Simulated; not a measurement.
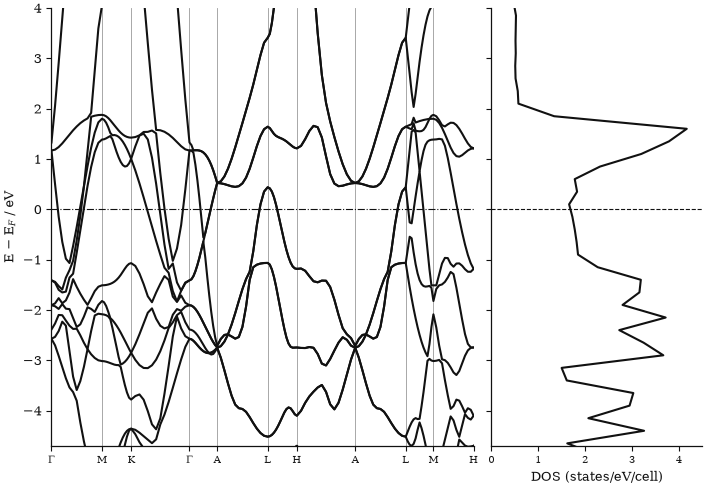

Band structure and density of states. Energies are counted from the Fermi level. The path runs straight from each named point to the next.

Question: Which of these calculations gave it?
A. Ba₃V₂O₈, space group R-3m (No. 166), 13 atoms in the cell, a database entry, rescaled; r2SCAN, no spin polarisation
B. Ru, space group P6_3/mmc, 2 atoms in the cell, a structure borrowed from another compound; r2SCAN
C. LuH₂, space group Fm-3m (No. 225), 3 atoms in the cell; r2SCAN

Answer: B. A metal: 4 bands cross the Fermi level along this path. At H the nearest levels lie 1.18 eV below and 1.21 eV above the Fermi level. A hexagonal (primitive) lattice: the path Γ–M–K–Γ–A–L–H–A–L–M–H runs through the special points of its Brillouin zone.

DFT with r2SCAN, PAW plane waves, no spin polarisation, 14×14×8 k mesh, 500 eV cutoff.

The structure was built from a prototype or by substitution, so it need not be a known phase. The cell is at −12 GPa in this functional.

Time and hardware: 3 timed runs behind this (inputs of 2 to 13 atoms) took 20 s to 2.7 min of wall time each, on one thread of Intel Xeon Platinum 8488C (Sapphire Rapids), where recorded. Some hosts were shared with other jobs. The program was a development build.
